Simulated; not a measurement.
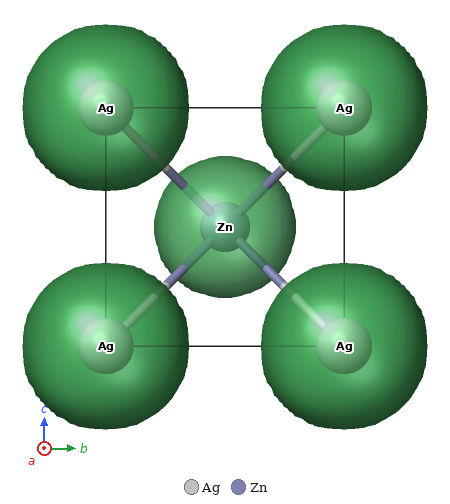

The picture shows: ZnAg. Isosurface of the valence pseudo-density at 0.4 e/Å³ (green), seen along the a axis. Sticks mark near contacts.

Space group Pm-3m; computed pressure about −4 GPa in this cell.

Method: Kohn-Sham DFT of a periodic cell, PBEsol, built-in PAW.

In a PAW calculation such maps are meaningful between the atoms, not at the nuclei.

```xyz
2
Lattice="3.1560 0.0000 0.0000 0.0000 3.1560 0.0000 0.0000 0.0000 3.1560" Properties=species:S:1:pos:R:3 pbc="T T T"
Ag    0.0000    0.0000    0.0000
Zn    1.5780    1.5780    1.5780
```

Which contacts does the surface bridge?

At this value the density breaks into separate islands; it holds about 85 % of the electrons treated as valence (semicore included). It bridges none of the near contacts. It is pinched off along the sampled Zn–Ag (2.73 Å) contacts. On the grid the lowest density along these lines, outside the cores, is 0.24 e/Å³ (Zn–Ag, 2.73 Å).

Does the calculation give a band gap?

It has no gap at the Fermi level at this level of theory.

Run time: the PBEsol single point behind this (2 atoms in its input) needed 1.2 s of wall time on 2 threads of Arm Neoverse V1, with a peak memory of 0.3 GiB. The host was shared, so the time is rough. The program was a development build.
